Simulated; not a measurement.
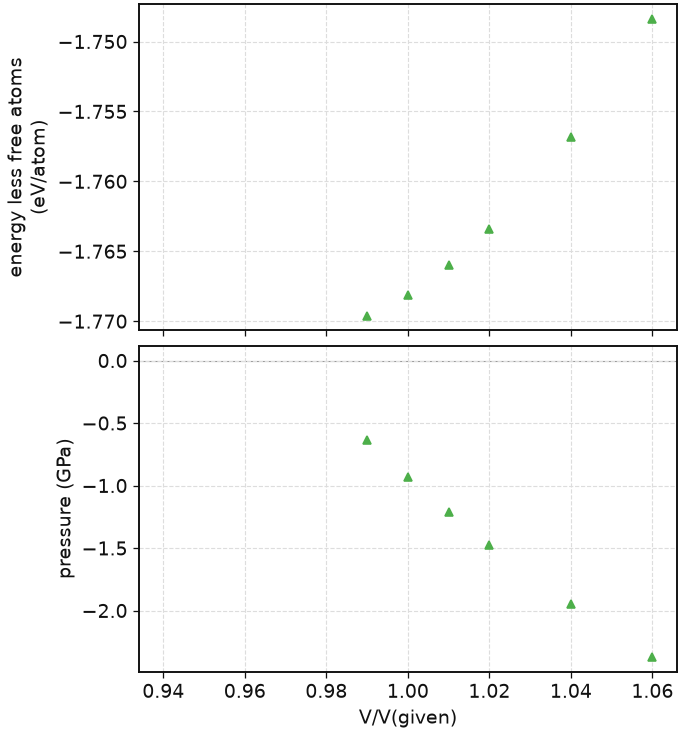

The picture above shows the energy less free atoms and pressure against V/V(given) for SrHg, space group Pm-3m (No. 221).

Cell as given: a = 3.955 Å, b = 3.955 Å, c = 3.955 Å, α = 90.00°, β = 90.00°, γ = 90.00°; 2 atoms.

Calculation: periodic Kohn-Sham DFT of a crystal at fixed atoms, scaled to the stated factor times the given cell; pressure positive in compression, energy less spherical unpolarised free atoms. Level: PBEsol, no spin-orbit coupling.

method all-electron LAPW; relativity scalar; k mesh 8×8×8; occupations Fermi–Dirac; smearing width 0.08 eV; basis error target 1 (meV/atom); nucleus Gaussian.

V(given) is 30.93 Å³/atom.

The points at V/V(given) 0.94, 0.96 and 0.98 are left out of the plot. What values does the calculation give there?

```tsv
V/V(given)	energy less free atoms (eV/atom)	pressure (GPa)
0.94	-1.7675	1.165
0.96	-1.7704	0.378
0.98	-1.7705	-0.316
```

Caveats: no spin-orbit coupling on heavy atoms.

Cost: 9 timed runs behind this (inputs of 2 atoms) took 14 to 27 s of wall time each (median 15 s), on one thread of Arm Neoverse V2. Launch command: `dft run input.yaml --threads 1 --pin off --max-ram 3072MiB --backend cpu --events-out ev --progress --plain --runs-dir out`. The hosts were shared, and the program was a development build.
